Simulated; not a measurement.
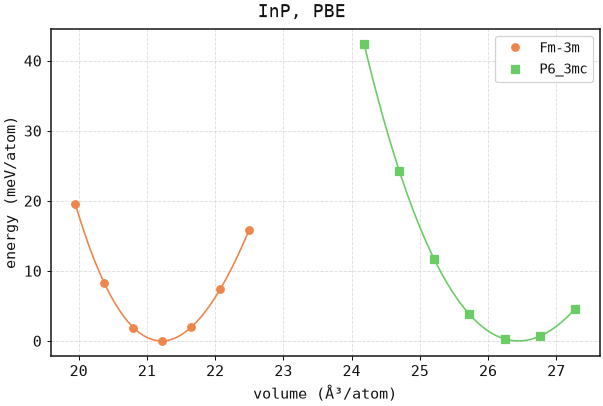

The picture above shows the energy against volume, with one curve for each structure, for InP. Each energy curve has its own zero, so the curves don't rank the structures.

Calculation: plane-wave DFT, no spin polarisation; energies at scaled volumes of the given cell, shape and fractions fixed, counted from the fit's minimum, third-order Birch-Murnaghan fit. Level: PBE.

```csv
setting,value
occupations,Fermi–Dirac
smearing width,0.05 eV
potentials,built-in PAW
wave cutoff,420 eV
density cutoff,1680 eV
```

Settings that differ: Fm-3m: k mesh 8×8×8; P6_3mc: k mesh 7×7×4.

Question: Order the curves by fitted equilibrium volume, smallest first.

Answer: Fm-3m 21.215, P6_3mc 26.445 Å³/atom.

Question: Order the curves by fitted bulk modulus, smallest first.

Answer: P6_3mc 59.4, Fm-3m 73.6 GPa.

Of two timed runs behind this (PBE equation of state; inputs of 2 to 4 atoms), the shorter took 6.5 s of wall time and the longer 69 s, on 1 to 2 threads of Intel Xeon Platinum 8259CL (Skylake/Cascade Lake) or Intel Xeon at 2.3 GHz. The hosts were shared, and the program was a development build.
